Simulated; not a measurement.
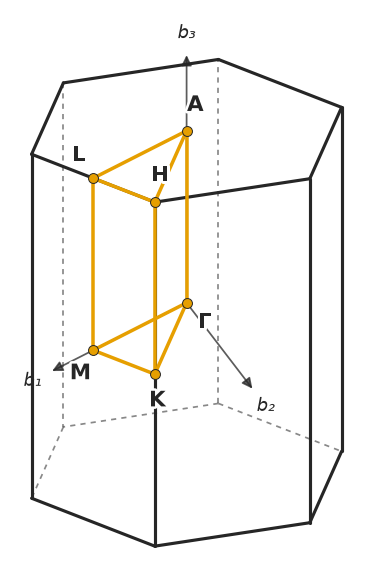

The first Brillouin zone and its special points. Crystal: NaHg2, the end point of a relaxation with the program, DFT PBE, scalar-relativistic, plane waves, PAW. Geometry calculated from the standardised cell; symmetry tolerance 0.002 Å.

Space group P6/mmm (No. 191); a = 5.182 Å, b = 5.182 Å, c = 3.315 Å, α = 90.00°, β = 90.00°, γ = 120.00°.

Labels and path follow the convention of Hinuma et al. (2017), as computed by seekpath; the arrows show the directions of the reciprocal primitive vectors b₁, b₂, b₃, in which coordinates are given; lengths include the factor 2π.

Question: List the special points with their coordinates and distances from Γ.

Answer:
```tsv
point	k₁	k₂	k₃	length of k (1/Å)
Γ	0	0	0	0.000
A	0	0	1/2	0.948
K	1/3	1/3	0	0.808
H	1/3	1/3	1/2	1.246
M	1/2	0	0	0.700
L	1/2	0	1/2	1.178
```

Question: What is the zone's volume?

Answer: (2π)³ over the primitive cell's volume of 77.08 Å³: 3.22 Å⁻³.

Time and hardware: a run of the PBE cell relaxation behind this (3 atoms in its input) took 27 s on one thread (processor not recorded). The program was a development build.
